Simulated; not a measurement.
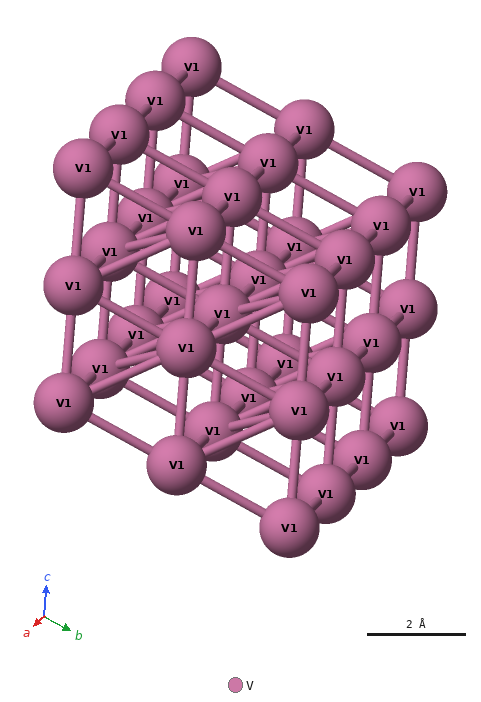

Fig. 1: The structure as given in the input (ball-and-stick view of the cell of the calculation, repeated 3 × 2 × 2, seen slightly off an axis; atoms are numbered from 1 in the order of the input). An atom can appear more than once, as a periodic image.

## V: a changed input and its effect

System: V (1 atom in the cell).
Method of the first run: Kohn-Sham DFT of a periodic cell, PBE, built-in PAW, spin-polarised.

The structure derives from an entry of the Crystallography Open Database. Text and figures count atoms from 1; the logs count them from 0 in places.

### The input, the first run
```yaml
crystal:
  lattice:
    - [-1.37771515, 1.64119061, 1.64793453]
    - [1.50497572, -1.49125904, 1.62526353]
    - [1.27254586, 1.38608975, -1.49800296]
  atoms:
    - { symbol: V, position: [0.0, 0.0, 0.0], spin: 0.5 }
hamiltonian:
  xc: pbe
  pseudopotentials: { kind: paw }
magnetization:
  spin_polarized: true
  initial_magnetization: 0.5
  spin_locking: { lock_magnetization: hard }
kpoints:
  mp_grid: { grid: [9, 10, 11] }
scf:
  occupations: { method: fermi_dirac, width: 0.05 }
  lower_state_search: "off"
output:
  forces: true
  stress: true
  eigenvalues: true
```

Launched with:
```bash
dft run input.yaml --threads 2 --pin off --max-ram 5632MiB --backend cpu --events-out ev --progress --plain --runs-dir out
```

Hardware: 2 threads of Arm Neoverse V1, 24 GiB of memory available, shared host.

### Output, shortened to warnings, some set-up lines, iterations and results (the first run)
```
Warning: output.stress: scf.convergence.dr2_threshold = 1e-7 eV (the SCF's general default) is looser than the 1e-10 eV advised for a printed stress (1e-10 eV for each atom of the cell: 1). What an SCF threshold leaves in a stress goes as its square root, and in the free energy as the threshold itself, and one threshold admits the most on a small cell: of the crystals measured, under no hybrid …
Basis set: ecut = 420 eV, 265 PW (Γ), exchange–correlation on 40×36×36 points (8 copies of the dense FFT grid, shifted against one another)
Symmetry: 2 space group operations
k-points: 496 of 990
Initial density: superposition of atomic densities (chi_scale 0.1, normalization cell)
[...]
SCF iter   1: F=—  HF=-2912.532650 eV  |F-HF|=—  |Δ(HF+E_count)|=         —  Δρ=5.36e-2 (↑5.36e-2 ↓3.00e-2)  dr2=7.90e-1  dr2_m=2.17e-2  M=0.500 μB ∫|m|=0.500 μB  β_m=0.30  …
SCF iter   2: F=—  HF=-2912.356995 eV  |F-HF|=—  |Δ(HF+E_count)|=   1.76e-1  Δρ=3.06e-2 (↑3.06e-2 ↓1.65e-2)  dr2=2.38e-1  dr2_m=1.02e-2  M=0.500 μB ∫|m|=0.500 μB  β_m=0.46  …
SCF iter   3: F=—  HF=-2912.298845 eV  |F-HF|=—  |Δ(HF+E_count)|=   5.82e-2  Δρ=6.33e-3 (↑6.19e-3 ↓6.33e-3)  dr2=5.46e-3  dr2_m=1.17e-3  M=0.500 μB ∫|m|=0.500 μB  β_m=0.67  …
SCF iter   4: F=—  HF=-2912.303616 eV  |F-HF|=—  |Δ(HF+E_count)|=   4.77e-3  Δρ=1.52e-3 (↑9.76e-4 ↓1.52e-3)  dr2=3.68e-4  dr2_m=6.54e-5  M=0.500 μB ∫|m|=0.500 μB  β_m=0.71  …
SCF iter   5: F=—  HF=-2912.303809 eV  |F-HF|=—  |Δ(HF+E_count)|=   1.93e-4  Δρ=3.28e-4 (↑2.57e-4 ↓3.28e-4)  dr2=9.81e-6  dr2_m=7.68e-6  M=0.500 μB ∫|m|=0.500 μB  β_m=0.79  …
SCF iter   6: F=—  HF=-2912.303813 eV  |F-HF|=—  |Δ(HF+E_count)|=   4.10e-6  Δρ=6.56e-5 (↑6.56e-5 ↓6.34e-5)  dr2=2.16e-7  dr2_m=4.59e-7  M=0.500 μB ∫|m|=0.500 μB  β_m=0.89  …
SCF iter   7: F=—  HF=-2912.303814 eV  |F-HF|=—  |Δ(HF+E_count)|=   1.08e-6  Δρ=3.50e-5 (↑3.50e-5 ↓2.84e-5)  dr2=2.69e-7  dr2_m=4.68e-8  M=0.500 μB ∫|m|=0.500 μB  β_m=0.95  …
SCF iter   8: F=-2912.303814 eV  HF=-2912.303814 eV  |F-HF|=6.35e-9  |Δ(HF+E_count)|=   3.90e-8  Δρ=7.41e-6 (↑7.41e-6 ↓4.97e-6)  dr2=1.08e-8  dr2_m=1.33e-9  M=0.500 μB …
SCF iter   9: F=-2912.303814 eV  HF=-2912.303814 eV  |F-HF|=8.38e-10  |Δ(HF+E_count)|=  2.31e-10  Δρ=2.46e-6 (↑2.46e-6 ↓1.83e-6)  dr2=1.29e-9  dr2_m=1.73e-10  M=0.500 μB …
SCF 1 converged in 9 iterations: F = -2912.303814 eV  dr2 = 1.29e-9
SCF converged after 9 iterations
Stability checked in part: among states of this total moment the steps that led to this state did not find it unstable. No probe was made; neither looks for a lower state of another moment (fixed_total_moment; see scf.lower_state_search)
Magnetization: 0.5000 μB (6.7500 up, 6.2500 down)
Absolute magnetization: 0.5000 μB (∫|ρ↑−ρ↓|, with the PAW one-centre terms)
Spin contamination: 0.0005 ħ² per cell (⟨S²⟩ above its minimum at these occupations)
Per-site moments (μB) at R_I (Å): [(0.3622006735878396, 0.9921144366807537)]
Free energy (F): -2912.303814 eV
Harris-Foulkes:  -2912.303814 eV  (|F-HF|=8.38e-10)
Internal energy: -2912.293138 eV  (E = F + TS)
E sigma→0 (E₀):  -2912.298476 eV
Entropy (-TS):   -0.010676 eV (-10.676 meV/atom)
Fermi energy:    16.412510 (↑ 16.568928, ↓ 16.256091) eV
--- Per-component energies (eV) ---
  E_band       = -148.194214
  E_kinetic    = 336.479293
  E_local      = -914.761136  (includes V_loc(G=0)·N_el)
  E_nonlocal   = -45.207680
  E_hartree    = 419.404946
  E_xc         = -130.427809
  E_vxc        = -165.350427  (∫ρ·V_xc dr)
  E_paw        = -1112.984572  (= ΣΔE_a)
  E_vpaw       = -198.163098  (= ΣTr[D̂ρ^β])
  E_aug_tail   = 0.000272  (compensation charges beyond the density's cutoff)
  E_ewald      = -1464.796454
  E_smearing   = -0.010676  (= −TS)
  E_closure    = 0.000000  (closes the sum)
  Σ components = -2912.303814   (vs F -2912.303814, Δ=0.00e0)
--- Forces (eV/Å), atoms counted from 1 ---
  atom   1  V      0.00000000     0.00000000     0.00000000
  max |Σ_I F_I| component: 0.00e0 eV/Å
--- Stress (GPa, compression-positive) ---
        9.418929       0.585491      -1.398201
        0.585487      -1.076908      -3.586702
       -1.398189      -3.586697      -8.546183
  P = ⅓ Tr σ = -0.0681 GPa (-0.681 kbar)
```

The input of the second run differs as follows (lines with − go, lines with + come):
```diff
-    - { symbol: V, position: [0.0, 0.0, 0.0], spin: 0.5 }
+    - { symbol: V, position: [0.0, 0.0, 0.0], spin: 3.0 }
-  initial_magnetization: 0.5
+  initial_magnetization: 3.0
```

How does the second run compare with the first run?

The total moment is fixed by the input in the first run and the second run, so the state need not be the lowest. With the same functional and potentials, the second run lies 1757.9 meV per atom higher. The net moment of the cell goes from 0.50 to 3.00 μB. The pressure goes from −0.07 to 42.48 GPa. The SCF takes 8 iterations against 9.

### Output, shortened to warnings, some set-up lines, iterations and results (the second run)
```
Warning: output.stress: scf.convergence.dr2_threshold = 1e-7 eV (the SCF's general default) is looser than the 1e-10 eV advised for a printed stress (1e-10 eV for each atom of the cell: 1). What an SCF threshold leaves in a stress goes as its square root, and in the free energy as the threshold itself, and one threshold admits the most on a small cell: of the crystals measured, under no hybrid …
Basis set: ecut = 420 eV, 265 PW (Γ), exchange–correlation on 40×36×36 points (8 copies of the dense FFT grid, shifted against one another)
Symmetry: 2 space group operations
k-points: 496 of 990
Initial density: superposition of atomic densities (chi_scale 0.1, normalization cell)
[...]
SCF iter   1: F=—  HF=-2910.211348 eV  |F-HF|=—  |Δ(HF+E_count)|=         —  Δρ=6.71e-2 (↑6.71e-2 ↓6.10e-2)  dr2=2.16e-2  dr2_m=5.09e-1  M=3.000 μB ∫|m|=3.000 μB  β_m=0.30  …
SCF iter   2: F=—  HF=-2910.365240 eV  |F-HF|=—  |Δ(HF+E_count)|=   1.54e-1  Δρ=4.88e-2 (↑4.88e-2 ↓4.55e-2)  dr2=1.15e-2  dr2_m=2.76e-1  M=3.000 μB ∫|m|=3.000 μB  β_m=0.65  …
SCF iter   3: F=—  HF=-2910.545426 eV  |F-HF|=—  |Δ(HF+E_count)|=   1.80e-1  Δρ=2.13e-3 (↑2.13e-3 ↓1.42e-3)  dr2=3.97e-4  dr2_m=3.05e-4  M=3.000 μB ∫|m|=3.000 μB  β_m=0.76  …
SCF iter   4: F=—  HF=-2910.546014 eV  |F-HF|=—  |Δ(HF+E_count)|=   5.88e-4  Δρ=1.66e-3 (↑1.66e-3 ↓8.03e-4)  dr2=4.85e-4  dr2_m=5.53e-5  M=3.000 μB ∫|m|=3.000 μB  β_m=0.69  …
SCF iter   5: F=—  HF=-2910.545918 eV  |F-HF|=—  |Δ(HF+E_count)|=   9.57e-5  Δρ=5.46e-4 (↑5.46e-4 ↓3.20e-4)  dr2=2.98e-5  dr2_m=1.67e-5  M=3.000 μB ∫|m|=3.000 μB  β_m=0.70  …
SCF iter   6: F=—  HF=-2910.545933 eV  |F-HF|=—  |Δ(HF+E_count)|=   1.48e-5  Δρ=1.72e-4 (↑1.72e-4 ↓1.53e-4)  dr2=1.70e-6  dr2_m=2.82e-6  M=3.000 μB ∫|m|=3.000 μB  β_m=0.85  …
SCF iter   7: F=—  HF=-2910.545941 eV  |F-HF|=—  |Δ(HF+E_count)|=   8.67e-6  Δρ=6.04e-5 (↑6.04e-5 ↓3.00e-5)  dr2=1.75e-7  dr2_m=1.96e-7  M=3.000 μB ∫|m|=3.000 μB  β_m=0.80  …
SCF iter   8: F=-2910.545942 eV  HF=-2910.545942 eV  |F-HF|=1.69e-8  |Δ(HF+E_count)|=   4.61e-7  Δρ=9.03e-6 (↑8.45e-6 ↓9.03e-6)  dr2=2.87e-9  dr2_m=8.75e-9  M=3.000 μB …
SCF 1 converged in 8 iterations: F = -2910.545942 eV  dr2 = 2.87e-9
SCF converged after 8 iterations
Stability checked in part: among states of this total moment the steps that led to this state did not find it unstable. No probe was made; neither looks for a lower state of another moment (fixed_total_moment; see scf.lower_state_search)
Magnetization: 3.0000 μB (8.0000 up, 5.0000 down)
Absolute magnetization: 3.0000 μB (∫|ρ↑−ρ↓|, with the PAW one-centre terms)
Spin contamination: 0.0008 ħ² per cell (⟨S²⟩ above its minimum at these occupations)
Per-site moments (μB) at R_I (Å): [(2.2365920074628676, 0.9921144366807537)]
Free energy (F): -2910.545942 eV
Harris-Foulkes:  -2910.545942 eV  (|F-HF|=1.69e-8)
Internal energy: -2910.534393 eV  (E = F + TS)
E sigma→0 (E₀):  -2910.540168 eV
Entropy (-TS):   -0.011549 eV (-11.549 meV/atom)
Fermi energy:    17.097534 (↑ 18.303650, ↓ 15.891418) eV
--- Per-component energies (eV) ---
  E_band       = -138.136759
  E_kinetic    = 339.619825
  E_local      = -927.630234  (includes V_loc(G=0)·N_el)
  E_nonlocal   = -39.998895
  E_hartree    = 429.438491
  E_xc         = -130.675641
  E_vxc        = -165.737107  (∫ρ·V_xc dr)
  E_paw        = -1116.491764  (= ΣΔE_a)
  E_vpaw       = -203.269204  (= ΣTr[D̂ρ^β])
  E_aug_tail   = 0.000279  (compensation charges beyond the density's cutoff)
  E_ewald      = -1464.796454
  E_smearing   = -0.011549  (= −TS)
  E_closure    = 0.000000  (closes the sum)
  Σ components = -2910.545942   (vs F -2910.545942, Δ=0.00e0)
--- Forces (eV/Å), atoms counted from 1 ---
  atom   1  V      0.00000000     0.00000000     0.00000000
  max |Σ_I F_I| component: 0.00e0 eV/Å
--- Stress (GPa, compression-positive) ---
       43.302724       8.835551     -12.352212
        8.835505      36.708139     -17.200953
      -12.352181     -17.200962      47.439496
  P = ⅓ Tr σ = 42.4835 GPa (424.835 kbar)
```

### The two runs side by side

```csv
quantity,the first run,the second run
outcome,converged,converged
free energy per atom (eV),−2912.3038,−2910.5459
"energy per atom, smearing taken to zero (eV)",−2912.2985,−2910.5402
net moment of the cell (μB),0.50,3.00
absolute moment of the cell (μB),0.50,3.00
pressure (GPa),−0.07,42.48
largest force (eV/Å),0.000,0.000
SCF iterations,9,8
irreducible k-points,496,496
plane waves at Γ,265,265
wall time (shared host),6.9 s,6.6 s
```

For both runs: Warnings: the SCF threshold is looser than advised for the printed stress. For the second run: The cell is under a pressure of 42 GPa at this level, so it is not at its volume of zero pressure.
